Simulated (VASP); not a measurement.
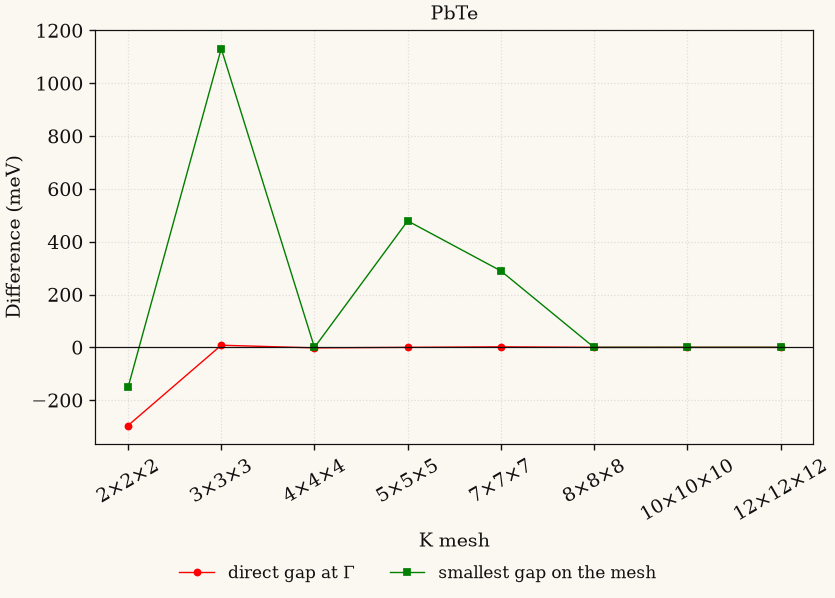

Gaps of rocksalt PbTe, space group Fm-3m (No. 225), 2 atoms in the primitive cell (cubic a = 6.462 Å) as the k mesh is raised, all else fixed. The plot shows differences from the last run, and for the smallest gap from the finest mesh that holds both band edges. Method: PBEsol, VASP PAW PBE potentials, release 64 (Pb, Te), no spin polarisation, no spin-orbit coupling, 500 eV cutoff, Gaussian smearing of 0.02 eV (VASP).

Q: Which k mesh is enough for 10 meV?

A: The direct gap at Γ starts −296 meV from the last run and stays within 10 meV of it from 3×3×3 on. The smallest gap needs the band edges (L) on the mesh. The meshes that have them give 0.514 eV (2×2×2), 0.666 eV (4×4×4), 0.666 eV (8×8×8), 0.666 eV (10×10×10) and 0.666 eV (12×12×12), the last being the best value; the others give 1.797 eV (3×3×3), 1.145 eV (5×5×5) and 0.956 eV (7×7×7).

```
  k mesh  direct gap at Γ (eV)  smallest gap on the mesh (eV)
   2×2×2                 5.103                          0.514
   3×3×3                 5.407                          1.797
   4×4×4                 5.397                          0.666
   5×5×5                 5.399                          1.145
   7×7×7                 5.401                          0.956
   8×8×8                 5.399                          0.666
10×10×10                 5.399                          0.666
12×12×12                 5.399                          0.666
```

The PAW data sets were made with another functional. Spin-orbit coupling is left out, which matters for Pb and Te.

Cost: 8 timed runs behind this (PBEsol single point; inputs of 2 atoms) took 4.1 to 17 s of wall time each (median 6 s), on one MPI rank of Intel Xeon 6975P-C (Granite Rapids). Launch command: `mpirun -np 1 vasp_std > vasp.out`. The hosts were shared with other jobs, which can slow a run.
